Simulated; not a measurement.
Cs$_{2}$PdI$_{6}$

```
CELL_PARAMETERS angstrom
11.69660 0.00000 0.00000
0.00000 11.69660 0.00000
0.00000 0.00000 11.69660
ATOMIC_POSITIONS crystal
Cs 0.25000 0.25000 0.25000
Cs 0.75000 0.75000 0.25000
Cs 0.75000 0.25000 0.75000
Cs 0.25000 0.75000 0.75000
Cs 0.75000 0.25000 0.25000
Cs 0.25000 0.75000 0.25000
Cs 0.25000 0.25000 0.75000
Cs 0.75000 0.75000 0.75000
Pd 0.00000 0.00000 0.00000
Pd 0.50000 0.50000 0.00000
Pd 0.50000 0.00000 0.50000
Pd 0.00000 0.50000 0.50000
I 0.23303 0.00000 0.00000
I 0.73303 0.50000 0.00000
I 0.73303 0.00000 0.50000
I 0.23303 0.50000 0.50000
I 0.00000 0.23303 0.00000
I 0.50000 0.73303 0.00000
I 0.50000 0.23303 0.50000
I 0.00000 0.73303 0.50000
I 0.76697 0.00000 0.00000
I 0.26697 0.50000 0.00000
I 0.26697 0.00000 0.50000
I 0.76697 0.50000 0.50000
I 0.50000 0.26697 0.00000
I 0.00000 0.76697 0.00000
I 0.00000 0.26697 0.50000
I 0.50000 0.76697 0.50000
I 0.00000 0.00000 0.23303
I 0.50000 0.50000 0.23303
I 0.50000 0.00000 0.73303
I 0.00000 0.50000 0.73303
I 0.50000 0.00000 0.26697
I 0.00000 0.50000 0.26697
I 0.00000 0.00000 0.76697
I 0.50000 0.50000 0.76697
```

Space group Fm-3m; started from the database_225 prototype, which need not be the ambient phase.

Method: DFT PBE, scalar-relativistic, plane waves, PAW.

### What will maps of the valence pseudo-density and electron localisation function show?

Pd–I (2.73 Å): ρ is about 0.41 e/Å³ halfway; the ELF is about 0.50 at the midpoint.
Cs–I (4.14 Å): ρ at the midpoint is about 0.04 e/Å³; the ELF peaks at about 0.85 in the valence shell of I, 1.3 Å from its nucleus, and drops to about 0 between the two atoms: an ionic contact with no shared pair.

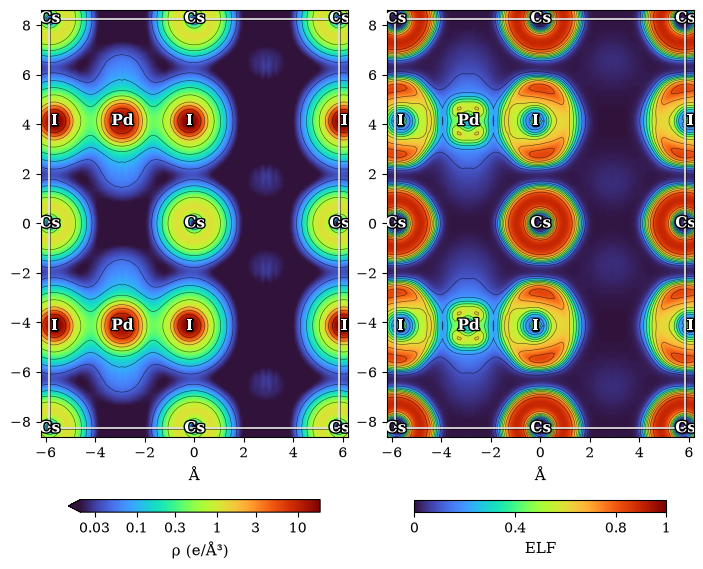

Computed valence pseudo-density and electron localisation function on the (011) plane of the conventional cell, in this order. 

In a PAW calculation such maps are meaningful between the atoms, not at the nuclei.

Time and hardware: the PBE cell relaxation behind this (9 atoms in its input) took 2.6 min on one thread of Intel Xeon Platinum 8488C (Sapphire Rapids), with a peak memory of 0.94 GiB. Launch command: `dft run input.yaml --threads 1 --pin off --max-ram 2560MiB --backend cpu --events-out ev --progress --plain --runs-dir out`. The host was shared with other jobs. The program was a development build.
